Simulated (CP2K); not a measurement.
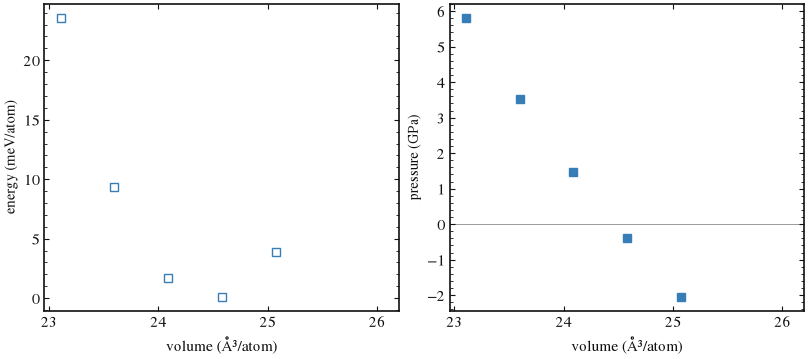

The figure shows the energy and pressure against volume for ZrSnTe, space group P4/nmm (No. 129).

Cell as given: a = 4.097 Å, b = 4.097 Å, c = 8.786 Å, α = 90.00°, β = 90.00°, γ = 90.00°; 6 atoms.

How it was computed, with CP2K 2026.2: DFT in Gaussian orbitals with a plane-wave density, no spin polarisation; energies at scaled volumes of the given cell, shape and fractions fixed, counted from the fit's minimum, third-order Birch-Murnaghan fit. Level: PBEsol.

k mesh 7×7×3; occupations Fermi–Dirac; smearing width 0.05 eV; potentials GTH PBE with UZH TZVP basis; density cutoff 6123 eV; program settings ngrids 4, basis sets Te TZVP-MOLOPT-PBE-GTH-q6, basis sets Sn TZVP-MOLOPT-PBE-GTH-q4, basis sets Zr TZVP-MOLOPT-PBE-GTH-q12, cutoff ry 450 Ry.

The points at volume 25.56 Å³/atom and 26.05 Å³/atom are left out of the plot. What values does the calculation give there?

```
volume (Å³/atom)  energy (meV/atom)  pressure (GPa)
           25.56              12.43           -3.51
           26.05              25.28           -4.84
```

Keep in mind: the atomic fractions, and in a volume scan the shape, are frozen while scaling, which makes layered, chain and framework solids too stiff.

The PBEsol equation of state behind this (6 atoms in its input) needed 7.1 min of wall time on 3 threads of AMD EPYC 7571. The host was shared with other jobs, which can slow a run.
